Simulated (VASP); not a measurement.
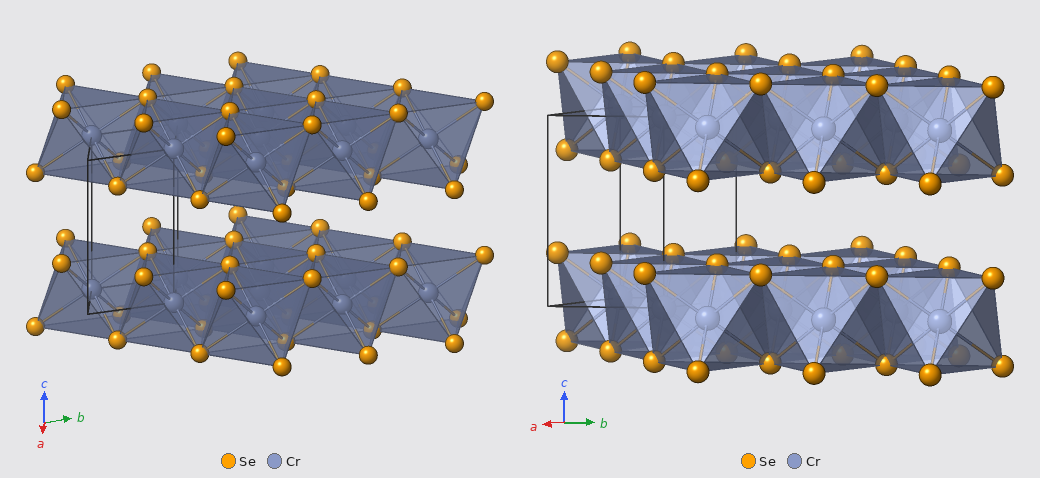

Polyhedra are drawn about Cr (bonds: Cr–Se below 2.8 Å); other atoms are plain spheres. Two views of the same piece.

CrSe2 (space group P-3m1, No. 164). Coordinates: a cell listed in the Materials Project, as set up for an electronic-structure calculation.

Sharing among the drawn polyhedra:

| site | polyhedron | corner-sharing neighbours | edge-sharing | face-sharing | bond (Å) |
| --- | --- | --- | --- | --- | --- |
| Cr | CrSe6 octahedron | 0 | 6 | 0 | 2.49 |

They form layers of edge-sharing octahedra parallel to (001).

Run time: the PBE single point behind this (3 atoms in its input) needed 2.7 min of wall time on one MPI rank of Intel Xeon Platinum 8488C (Sapphire Rapids). The host was shared with other jobs.
